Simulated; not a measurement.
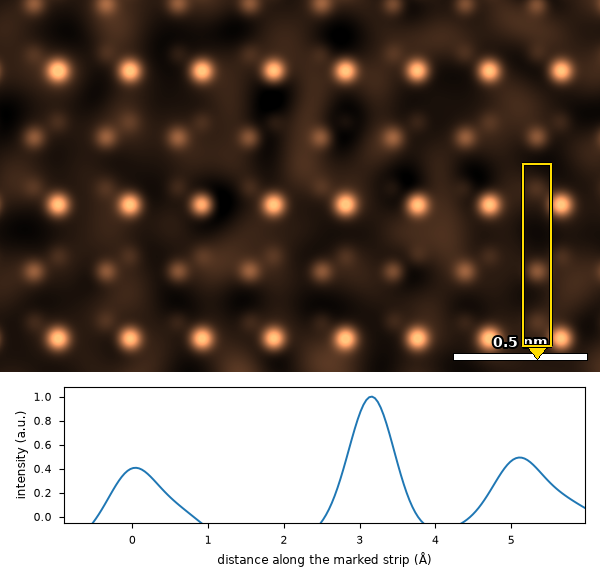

Dark-field STEM-like image of Al3GaN4 (Pm, No. 6) along [011]. Simulated incoherent Z contrast: every atom adds Z^1.7 spread by a probe of 0.69 Å full width; channelling and multiple scattering are left out. The speckle of an amorphous layer was added. Model: coordinates from a relaxation with DFT PBE, scalar-relativistic, plane waves, PAW.

```yaml
crystal:
  lattice:
    - [5.08300, 0.00000, 0.00000]
    - [0.00000, 3.15107, 0.00000]
    - [-0.00382, 0.00000, 5.45536]
  atoms:
    - { symbol: Al, position: [0.50017, 0.50000, 0.16730] }
    - { symbol: Al, position: [0.00064, 0.50000, 0.83503] }
    - { symbol: Al, position: [0.00095, 0.00000, 0.33148] }
    - { symbol: Ga, position: [0.49941, 0.00000, 0.66622] }
    - { symbol: N, position: [0.11009, 0.00000, 0.66627] }
    - { symbol: N, position: [0.12284, 0.50000, 0.16717] }
    - { symbol: N, position: [0.62584, 0.50000, 0.84125] }
    - { symbol: N, position: [0.62367, 0.00000, 0.32528] }
```

The curve is the intensity along the marked strip, in the direction of its arrowhead, with zero distance at the first column. Brightness is counted from the darkest point of the image.

**Assign the peaks of the line profile.**

```csv
position (Å),atoms per repeat along the beam,height (% of the highest)
0.0,2 N,35
3.2,2 Al,100
5.1,2 N,35
```

Timing: the PBE cell relaxation behind this (8 atoms in its input) took 72 s on one thread of Arm Neoverse V2, with a peak memory of 0.42 GiB. The command was `dft run input.yaml --threads 1 --pin off --max-ram 2560MiB --backend cpu --events-out ev --progress --plain --runs-dir out`. The host was shared, and the program was a development build.
